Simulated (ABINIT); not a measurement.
**Geometry relaxation of Fe (part 1 of 3)**

The run: geometry relaxation of Fe (2 atoms in the cell). Method and program: Kohn-Sham DFT of a periodic cell, LDA, JTH PAW LDA v2.0, spin-polarised (ABINIT 10.8.3).

The structure derives from a Materials Project entry.

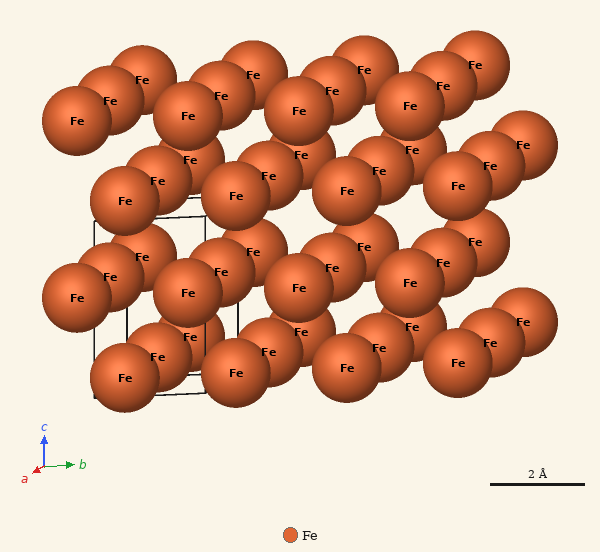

The structure as given in the input (spheres-only view of the cell of the calculation, repeated 3 × 4 × 2, seen slightly off an axis).

Summary

- outcome: converged
- space group (tolerance 0.01 Å): P6₃/mmc (194)
- electrons treated: 32
- free energy: −6779.2510 eV
- Fermi energy: 11.456 eV
- gap on the k-point mesh: none (metallic)
- net moment of the cell: 0.38 μB
- pressure: 0.00 GPa
- final volume: 19.12 Å³
- largest force (length of the vector) at the end: under 0.001 eV/Å
- final cell: a = 2.417 Å, b = 2.417 Å, c = 3.780 Å, α = 90.00°, β = 90.00°, γ = 120.00°
- hardware: 1 thread of Arm Neoverse V2, 24 GiB of memory available, shared host

Input file
```
pp_dirpath "./"
pseudos "Fe.LDA_PW-JTH.xml"

acell 2.4341575853 2.4341575853 3.84193447 Angstrom
rprim
     1.0000000000     0.0000000000     0.0000000000
    -0.5000000000     0.8660254038     0.0000000000
     0.0000000000     0.0000000000     1.0000000000
ntypat 1
znucl 26
natom 2
typat 1 1
xcart
     1.2170787928     0.7026807685     2.8814508525
    -0.0000000002     1.4053615372     0.9604836175 Angstrom
chkprim 0
chksymtnons 0
tolsym 1.0e-6

ecut 26.0
pawecutdg 48.0
pawovlp -1

kptopt 1
ngkpt 7 7 4
nshiftk 1
shiftk 0.0 0.0 0.0

ixc 7

nband 22
occopt 3
tsmear 0.05 eV

nsppol 2
spinat
     0.0000000000     0.0000000000     3.0000000000
     0.0000000000     0.0000000000     3.0000000000

nstep 100
tolvrs 1.0e-9

iomode 3
prtwf 0
prtden 0
prteig 0
prtebands 0

ionmov 2
ntime 60
tolmxf 5.0e-5
optcell 2
dilatmx 1.08
ecutsm 0.5
```

Launched with:
```bash
abinit run.abi > log 2>&1
```

Log
```
.Version 10.8.3 of ABINIT
 Symmetries : space group P6_3/m m c (#194); Bravais hP (primitive hexag.)
================================================================================
 Values of the parameters that define the memory need of the present run
     intxc =       0    ionmov =       2      iscf =      17    lmnmax =      18
     lnmax =       6     mgfft =      36  mpssoang =       3    mqgrid =    3001
     natom =       2  nloc_mem =       2    nspden =       2   nspinor =       1
    nsppol =       2      nsym =      24    n1xccc =       1    ntypat =       1
    occopt =       3   xclevel =       1
       mpw =        1074          nfft =       20736          nkpt =          24
 PAW method is used; the additional fine FFT grid is defined by:
   mgfftf=        50    nfftf =     51200
================================================================================
================================================================================

--------------------------------------------------------------------------------
------------- Echo of variables that govern the present computation ------------
--------------------------------------------------------------------------------
 -outvars: echo values of preprocessed input variables --------
            acell      4.5998911835E+00  4.5998911835E+00  7.2602039420E+00 Bohr
              amu      5.58470000E+01
          chkprim           0
      chksymtnons           0
          dilatmx      1.08000000E+00
             ecut      2.60000000E+01 Hartree
           ecutsm      5.00000000E-01 Hartree
           ionmov           2
              ixc           7
         kptrlatt        7    0    0      0    7    0      0    0    4
          kptrlen      2.90408158E+01
            natom           2
            nband          22
            ngfft          24      24      36
          ngfftdg          32      32      50
             nkpt          24
           nspden           2
           nsppol           2
            nstep         100
             nsym          24
            ntime          60
           ntypat           1
           occopt           3
          optcell           2
        pawecutdg      4.80000000E+01 Hartree
          pawovlp     -1.0000000000E+00
           prtden           0
        prtebands           0
           prteig           0
            prtwf           0
            rprim      1.0000000000E+00  0.0000000000E+00  0.0000000000E+00
                      -5.0000000000E-01  8.6602540380E-01  0.0000000000E+00
                       0.0000000000E+00  0.0000000000E+00  1.0000000000E+00
          spgroup         194
           spinat      0.0000000000E+00  0.0000000000E+00  3.0000000000E+00
                       0.0000000000E+00  0.0000000000E+00  3.0000000000E+00
           tolsym      1.00000000E-06
           tolvrs      1.00000000E-09
           tsmear      1.83746611E-03 Hartree
            typat      1  1
           useylm           1
           xangst      1.2170787926E+00  7.0268076856E-01  2.8814508525E+00
                      -2.5000610114E-11  1.4053615371E+00  9.6048361750E-01
            xcart      2.2999455917E+00  1.3278742065E+00  5.4451529565E+00
                      -4.7244306097E-11  2.6557484131E+00  1.8150509855E+00
             xred      6.6666666665E-01  3.3333333333E-01  7.5000000000E-01
                       3.3333333332E-01  6.6666666666E-01  2.5000000000E-01
            znucl       26.00000

================================================================================

 chkinp: Checking input parameters for consistency.

================================================================================
== DATASET  1 ==================================================================

--- !DatasetInfo
iteration_state: {dtset: 1, }
dimensions: {natom: 2, nkpt: 24, mband: 22, nsppol: 2, nspinor: 1, nspden: 2, mpw: 1074, }
cutoff_energies: {ecut:  26.0, pawecutdg:  48.0, }
electrons: {nelect:   3.20000000E+01, charge:   0.00000000E+00, occopt:   3.00000000E+00, tsmear:   1.83746611E-03, }
meta: {optdriver: 0, ionmov: 2, optcell: 2, iscf: 17, paral_kgb: 0, }
...

 Exchange-correlation functional for the present dataset will be:
  LDA: Perdew-Wang 92 LSD fit to Ceperley-Alder data - ixc=7
  J.P.Perdew and Y.Wang, PRB 45, 13244 (1992)

 Real(R)+Recip(G) space primitive vectors, cartesian coordinates (Bohr,Bohr^-1):
 R(1)=  4.5998912  0.0000000  0.0000000  G(1)=  0.2173964  0.1255139  0.0000000
 R(2)= -2.2999456  3.9836226  0.0000000  G(2)=  0.0000000  0.2510278  0.0000000
 R(3)=  0.0000000  0.0000000  7.2602039  G(3)=  0.0000000  0.0000000  0.1377372
 Unit cell volume ucvol=  1.3303765E+02 bohr^3
 Angles (23,13,12)=  9.00000000E+01  9.00000000E+01  1.20000000E+02 degrees

 Coarse grid specifications (used for wave-functions):

 getcut: wavevector=  0.0000  0.0000  0.0000  ngfft=  24  24  36
         ecut(hartree)=     30.326   => boxcut(ratio)=   2.00022

 Fine grid specifications (used for densities):

 getcut: wavevector=  0.0000  0.0000  0.0000  ngfft=  32  32  50
         ecut(hartree)=     55.987   => boxcut(ratio)=   2.04462

--- Pseudopotential description ------------------------------------------------
- pspini: atom type   1  psp file is ./Fe.LDA_PW-JTH.xml
 Pseudopotential format is: paw10
 basis_size (lnmax)=  6 (lmn_size= 18), orbitals=   0   0   1   1   2   2
 Spheres core radius: rc_sph= 2.11531574
 Shapefunction is SIN type: shapef(r)=[sin(pi*r/rshp)/(pi*r/rshp)]**2
 Radius for shape functions =  1.80687083
 Compensation charge density is not taken into account in XC energy/potential

   1.94749777E+03                                ecore*ucvol(ha*bohr**3)
--------------------------------------------------------------------------------

================================================================================

=== [ionmov= 2] Broyden-Fletcher-Goldfarb-Shanno method (forces)
================================================================================

--- Iteration: ( 1/60) Internal Cycle: (1/1)
--------------------------------------------------------------------------------

---SELF-CONSISTENT-FIELD CONVERGENCE--------------------------------------------

--- !BeginCycle
iteration_state: {dtset: 1, itime: 1, icycle: 1, }
solver: {iscf: 17, nstep: 100, nline: 4, wfoptalg: 10, }
tolerances: {tolvrs: 1.00E-09, }
...

     iter   Etot(hartree)      deltaE(h)  residm     nres2   difmagsph maxmagsph
 ETOT  1  -248.71412201228    -2.487E+02 9.033E+00 5.703E+02 7.519E-01 7.519E-01
 ETOT  2  -250.18225975513    -1.468E+00 1.310E-01 9.075E+02 1.308E+00 2.060E+00
 ETOT  3  -249.12479108432     1.057E+00 3.802E-01 1.720E+01 1.148E+00 9.120E-01
 ETOT  4  -249.13639414393    -1.160E-02 2.072E-02 1.573E+00 3.560E-01 5.560E-01
 ETOT  5  -249.16716316158    -3.077E-02 1.590E-01 3.239E+01 3.485E-01 2.075E-01
 ETOT  6  -249.13142922497     3.573E-02 1.305E-02 5.192E-01 2.430E-01 4.505E-01
 ETOT  7  -249.13198099951    -5.518E-04 1.586E-01 8.822E-02 1.340E-01 3.165E-01
 ETOT  8  -249.13213522013    -1.542E-04 6.414E-02 1.216E-01 5.804E-03 3.107E-01
 ETOT  9  -249.13211146745     2.375E-05 2.490E-03 3.082E-03 7.837E-02 2.323E-01
 ETOT 10  -249.13211990027    -8.433E-06 5.659E-04 3.553E-03 6.208E-03 2.261E-01
 ETOT 11  -249.13211965638     2.439E-07 4.293E-04 5.810E-04 6.895E-03 2.192E-01
 ETOT 12  -249.13211975476    -9.839E-08 2.717E-04 2.840E-04 5.413E-03 2.138E-01
 ETOT 13  -249.13211961235     1.424E-07 2.107E-04 5.226E-05 1.339E-03 2.151E-01
 ETOT 14  -249.13211957658     3.577E-08 1.225E-04 2.011E-07 7.603E-04 2.159E-01
 ETOT 15  -249.13211957792    -1.341E-09 9.346E-05 8.458E-08 3.260E-05 2.159E-01
 ETOT 16  -249.13211957795    -3.521E-11 5.256E-05 9.594E-08 1.308E-05 2.159E-01
 ETOT 17  -249.13211957787     7.984E-11 4.021E-05 1.084E-09 1.780E-06 2.159E-01
 ETOT 18  -249.13211957787    -1.762E-12 2.224E-05 9.762E-10 7.044E-06 2.159E-01

 At SCF step   18       nres2   =  9.76E-10 < tolvrs=  1.00E-09 =>converged.

 Cartesian components of stress tensor (hartree/bohr^3)
  sigma(1 1)=  2.86584179E-04  sigma(3 2)=  0.00000000E+00
  sigma(2 2)=  2.86584175E-04  sigma(3 1)=  0.00000000E+00
  sigma(3 3)=  4.40242212E-04  sigma(2 1)=  0.00000000E+00

--- !ResultsGS
iteration_state: {dtset: 1, itime: 1, icycle: 1, }
comment   : Summary of ground state results
lattice_vectors:
- [  4.5998912,   0.0000000,   0.0000000, ]
- [ -2.2999456,   3.9836226,   0.0000000, ]
- [  0.0000000,   0.0000000,   7.2602039, ]
lattice_lengths: [   4.59989,    4.59989,    7.26020, ]
lattice_angles: [ 90.000,  90.000, 120.000, ] # degrees, (23, 13, 12)
lattice_volume:   1.3303765E+02
convergence: {deltae: -1.762E-12, res2:  9.762E-10, residm:  2.224E-05, diffor: null, }
etotal    :  -2.49132120E+02
entropy   :   0.00000000E+00
fermie    :   4.03243296E-01
cartesian_stress_tensor: # hartree/bohr^3
- [  2.86584179E-04,   0.00000000E+00,   0.00000000E+00, ]
- [  0.00000000E+00,   2.86584175E-04,   0.00000000E+00, ]
- [  0.00000000E+00,   0.00000000E+00,   4.40242212E-04, ]
pressure_GPa:  -9.9385E+00
xred      :
- [  6.6667E-01,   3.3333E-01,   7.5000E-01, Fe]
- [  3.3333E-01,   6.6667E-01,   2.5000E-01, Fe]
cartesian_forces: # hartree/bohr
- [  2.92685752E-28,   4.39353714E-28,  -0.00000000E+00, ]
- [ -2.92685752E-28,  -4.39353714E-28,  -0.00000000E+00, ]
force_length_stats: {min:   5.27917262E-28, max:   5.27917262E-28, mean:   5.27917262E-28, }
...

 Integrated electronic and magnetization densities in atomic spheres:
 ------------------------------------------------------------------------------------------------------------
 Radius=ratsph(iatom), smearing ratsm=  0.0000. Diff(up-dn)=approximate z local magnetic moment.
    Atom    Radius    up_density   dn_density  Total(up+dn)  Diff(up-dn)
    1 Fe   2.11532     7.422838     7.206962     14.629800     0.215876
    2 Fe   2.11532     7.422838     7.206962     14.629800     0.215876
 ------------------------------------------------------------------------------------------------------------
  Sum:                14.845676    14.413924     29.259600     0.431751
 Total magnetization (from the atomic spheres):                0.431751
 Total magnetization (exact up - dn):                          0.436568

---OUTPUT-----------------------------------------------------------------------

 Cartesian coordinates (xcart) [bohr]
  2.29994559171176E+00  1.32787420652638E+00  5.44515295648850E+00
 -4.72443060967774E-11  2.65574841307379E+00  1.81505098549617E+00
 Reduced coordinates (xred)
  6.66666666653755E-01  3.33333333328052E-01  7.50000000000000E-01
  3.33333333320422E-01  6.66666666661386E-01  2.50000000000000E-01
 Cartesian forces (fcart) [Ha/bohr]; max,rms= 4.39354E-28 3.04793E-28 (free atoms)
  2.92685752306758E-28  4.39353714486020E-28 -0.00000000000000E+00
 -2.92685752306758E-28 -4.39353714486020E-28 -0.00000000000000E+00
 Gradient of E wrt nuclear positions in reduced coordinates (gred)
 -1.34632261157719E-27 -1.07705808926175E-27 -0.00000000000000E+00
  1.34632261157719E-27  1.07705808926175E-27  0.00000000000000E+00
 Scale of Primitive Cell (acell) [bohr]
  4.59989118351801E+00  4.59989118351801E+00  7.26020394198467E+00
 Real space primitive translations (rprimd) [bohr]
  4.59989118351801E+00  0.00000000000000E+00  0.00000000000000E+00
 -2.29994559175901E+00  3.98362261964225E+00  0.00000000000000E+00
  0.00000000000000E+00  0.00000000000000E+00  7.26020394198467E+00
 Unitary Cell Volume (ucvol) [Bohr^3]=  1.33037650993141E+02
 Angles (23,13,12)= [degrees]
  9.00000000000000E+01  9.00000000000000E+01  1.19999999999554E+02
 Lengths [Bohr]
  4.59989118351801E+00  4.59989118358000E+00  7.26020394198467E+00
 Stress tensor in cartesian coordinates (strten) [Ha/bohr^3]
  2.86584179089847E-04  0.00000000000000E+00  0.00000000000000E+00
  0.00000000000000E+00  2.86584175125171E-04  0.00000000000000E+00
  0.00000000000000E+00  0.00000000000000E+00  4.40242211755565E-04
 Total energy (etotal) [Ha]= -2.49132119577873E+02

--- Iteration: ( 2/60) Internal Cycle: (1/1)
--------------------------------------------------------------------------------

---SELF-CONSISTENT-FIELD CONVERGENCE--------------------------------------------
```
